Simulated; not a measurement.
Ir

```
Ir
1.0
     2.75138    0.00000    0.00000
    -1.37569    2.38276    0.00000
     0.00000    0.00000    4.46229
Ir
2
Direct
  0.66667 0.33333 0.75000
  0.33333 0.66667 0.25000
```

Space group P6₃/mmc; a cell that goes back to a database of computed crystals (as listed there, or changed since), not necessarily the ambient phase; computed pressure about −8 GPa in this cell; spin-polarised.

The calculation used an electronic-structure code, DFT, r2SCAN, PAW with the program's default frozen-core files, scalar-relativistic.

In a PAW calculation such maps are meaningful between the atoms, not at the nuclei.

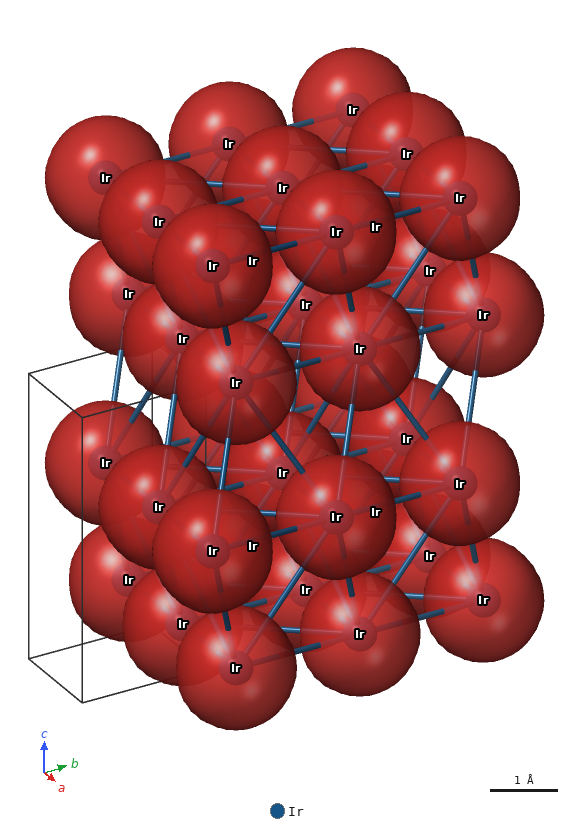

Figure 1. Isosurface of the magnetisation density (up minus down) at +0.04 e/Å³ (red), seen slightly off an axis. Sticks mark near contacts.

Where is the spin, and how is it ordered?

The largest spin moments sit on Ir: +0.3 μB (×2) in one cell of 2 atoms: parallel main moments (a ferromagnetic arrangement) in this solution. The cell of the calculation (2 atoms) carries 0.7 μB of net spin moment.

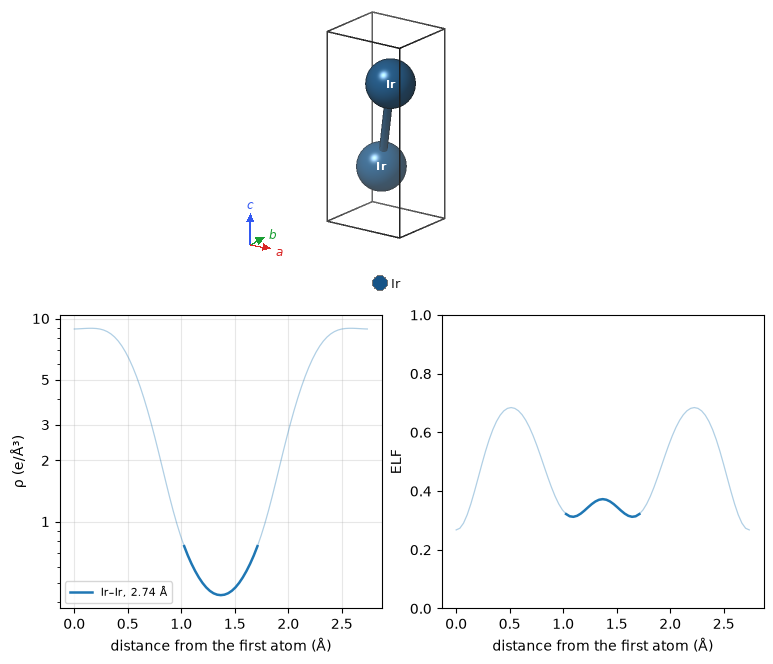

Figure 2. Valence charge density (pseudo) and electron localisation function along straight lines between neighbouring atoms. Thin, pale parts lie inside the atomic spheres. The structure is drawn too.

What can be read from the curves?

Ir–Ir (2.74 Å): the density is about 0.43 e/Å³ at the midpoint; the ELF is about 0.35 at the midpoint.

Metal or insulator at this level of theory?

It is metallic or semimetallic at this level of theory: no gap opens.

Cost: the run behind this (2 atoms in its input) took 28 s (wall time) on one thread of Arm Neoverse V1, with a peak memory of 0.49 GiB. Launch command: `dft run input.yaml --threads 1 --pin off --max-ram 3072MiB --backend cpu --events-out ev --progress --plain --runs-dir out`. The host was shared, and the program was a development build.
